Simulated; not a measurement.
Here is a crystal structure:

```yaml
crystal:
  lattice:
    - [6.64537, 0.00000, 0.00000]
    - [0.00000, 3.73112, 0.00000]
    - [0.00000, 0.00000, 5.11271]
  atoms:
    - { symbol: Ti, position: [0.67611, 0.25000, 0.37059] }
    - { symbol: Ti, position: [0.32389, 0.75000, 0.62941] }
    - { symbol: Ti, position: [0.82389, 0.75000, 0.87059] }
    - { symbol: Ti, position: [0.17611, 0.25000, 0.12941] }
    - { symbol: Si, position: [0.54412, 0.25000, 0.85363] }
    - { symbol: Si, position: [0.45588, 0.75000, 0.14637] }
    - { symbol: Si, position: [0.95588, 0.75000, 0.35363] }
    - { symbol: Si, position: [0.04412, 0.25000, 0.64637] }
```

Summarise the structure in words.

Formula: TiSi. Its lattice is primitive orthorhombic, its space group Pnma (No. 62). Atoms per cell: 8 (4 Ti, 4 Si). The neighbours of Ti are seven Si at 2.62 to 2.82 Å. Si is surrounded by seven Ti and two Si (2.62 to 2.82 Å to Ti, 2.46 Å to Si). Some metal-metal contacts may not be counted. The bonds build a three-dimensional framework.

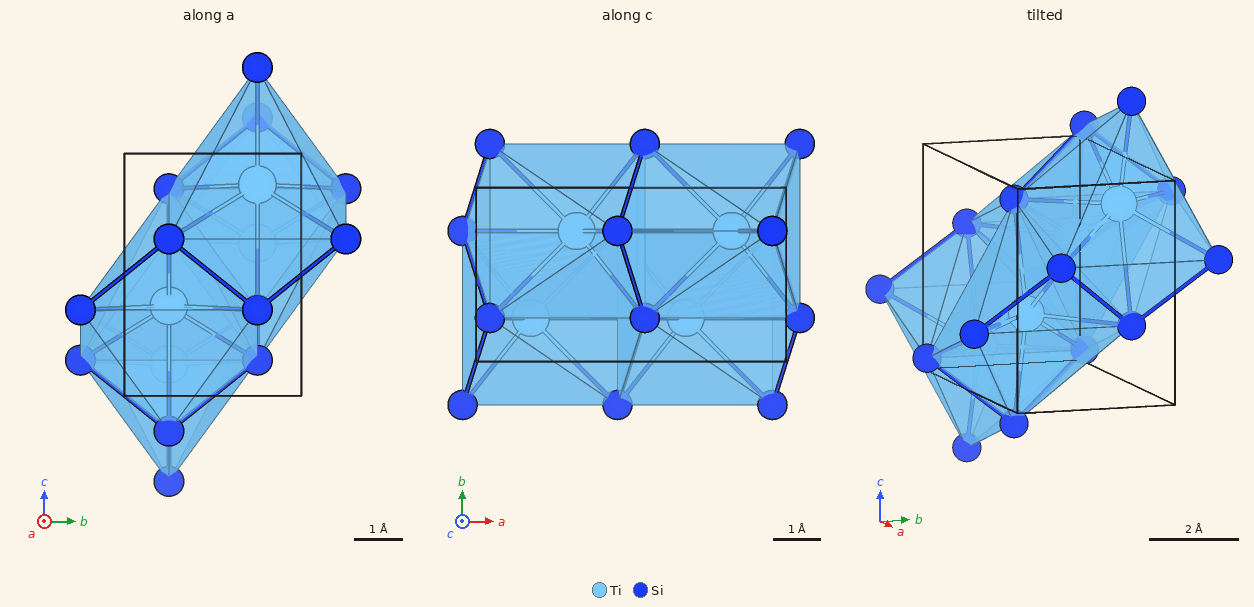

Drawn in the polyhedral manner and seen along the a axis, along the c axis and slightly off an axis. One conventional unit cell is framed, with atoms on its boundary repeated. Some neighbours outside the box are added.

It goes back to a structure listed in the Materials Project. The cell was then strained or its atoms displaced on purpose. It went into a calculation with the program.

At this level of theory the cell isn't at rest (stretched, at -12 GPa), so its distances can differ from those at equilibrium, the more so the softer the solid.

The PBEsol single point behind this (8 atoms in its input) took 21 s of wall time on 2 threads of Intel Xeon Platinum 8259CL (Skylake/Cascade Lake), with a peak memory of 0.81 GiB. Launch command: `dft run input.yaml --threads 2 --pin off --max-ram 5120MiB --backend cpu --events-out ev --progress --plain --runs-dir out`. The host was shared with other jobs. The program was a development build.
